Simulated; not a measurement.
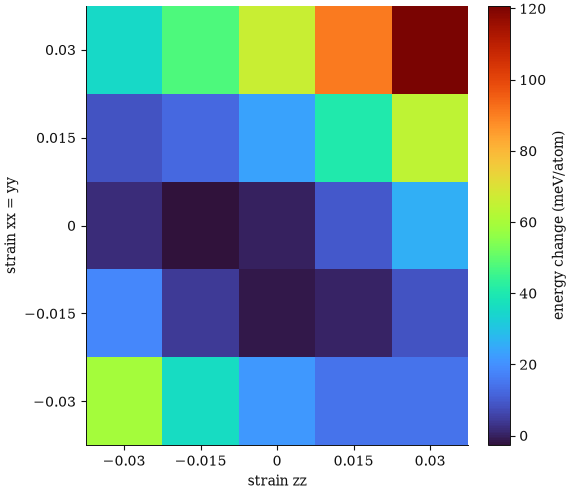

The picture above shows the map of the energy change over strain zz and strain xx = yy.

Method: biaxial strain in the xy plane and strain along z of a crystal, fractional coordinates fixed, by plane-wave density functional theory with PAW datasets, free energies less that of the undisturbed cell. Level: PBEsol, no spin polarisation.

For which of these solids was it computed?
A. Ta, Im-3m (No. 229), 18.0 Å³/atom
B. W, Fm-3m (No. 225), 16.7 Å³/atom
C. Cu, I4/mmm (No. 139), 11.5 Å³/atom

Answer. A, Ta: energy change from −3 meV/atom to 121 meV/atom. The others give: Cu, energy change from −0.21 meV/atom to 50.10 meV/atom; W, energy change from −58 meV/atom to 217 meV/atom.

For Cu, limits of the calculation: reference crystal is not relaxed.

For Ta, limits of the calculation: reference crystal is not relaxed.

For W, limits of the calculation: reference crystal is not relaxed.

Timing: 75 of the runs behind this (PBEsol single point) needed 2.4 to 30 s of wall time each (median 12 s), on one thread of various Arm Neoverse and Intel Xeon processors. The hosts were shared, so the times are rough. The program was a development build.
